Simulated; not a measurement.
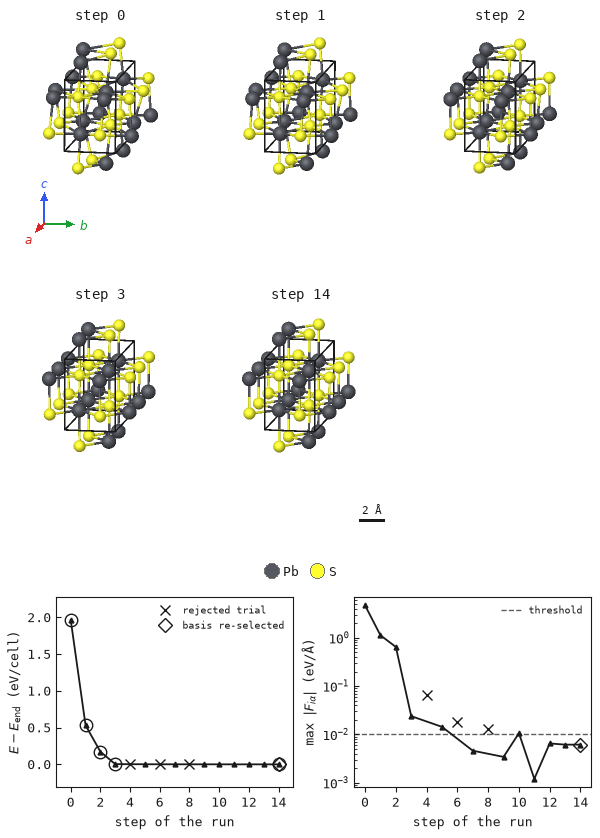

Frames of a relaxation of a crystal of PbS (built on the database structure type), marked on the history of the run. Style: ball-and-stick. Shown: the cell of the calculation, slightly off an axis.

Case: shaken.

The calculation used an electronic-structure code, DFT, PBEsol, plane waves, PAW. Settings: plane-wave cutoff 420 eV; k-point mesh 2 × 4 × 4; occupations fermi dirac; smearing width 0.05 eV; no spin polarisation; cell and atoms relaxed; force threshold 0.01 eV/Å; at most 120 steps.

Q: What happens along the run?

A: Over 10 accepted moves (14 points after the start) the energy falls by 1.966 eV per cell of the calculation. The largest force component goes from 4.7 to 0.0061 eV/Å. The pressure goes from 4.45 to −0.01 GPa. The line search rejected the trial steps at points 4, 6, 8 of the run, counted from 0. At 1 point the geometry stayed and the basis and grid were re-selected for the new cell (energy shift of 0.1 meV per cell of the calculation at most each time). The atom that moves furthest relative to the cell is a Pb atom (0.47 Å along +b). By element the largest moves are Pb 0.47 Å, S 0.44 Å. The volume changes by −0.4 %, with a 8.214 → 8.344 Å (+1.6 %), b 4.233 → 4.172 Å (−1.4 %), c 5.945 → 5.912 Å (−0.6 %), β 91.0° → 90.0°, γ 90.6° → 90.0°. Some distances before and after: Pb–S 2.219 → 2.913 Å, Pb–S 3.368 → 2.950 Å, Pb–S 3.332 → 2.915 Å, Pb–S 2.544 → 2.951 Å. Bond angles that change, for instance: Pb–S–Pb 108.2° → 91.8°, S–Pb–S 164.1° → 177.9°, S–Pb–S 104.2° → 90.7°. The space group (tolerance 0.01 Å) goes from P1 (No. 1) to Aem2 (No. 39). The run took 53 s on 4 threads of Arm Neoverse V2, on a shared host, peak memory 0.6 GiB. Energy changes below include the shifts from bases selected anew. From step 0 to 1: an S atom moves most (0.20 Å), volume +1.5 %, energy −1.436 eV per cell of the calculation. From step 1 to 2: a Pb atom moves most (0.20 Å), volume −0.4 %, energy −0.359 eV per cell of the calculation. From step 2 to 3: an S atom moves most (0.19 Å), volume −1.6 %, energy −0.168 eV per cell of the calculation. From step 3 to 14: an S atom moves most (0.07 Å), volume +0.1 %, energy −3.2 meV per cell of the calculation.
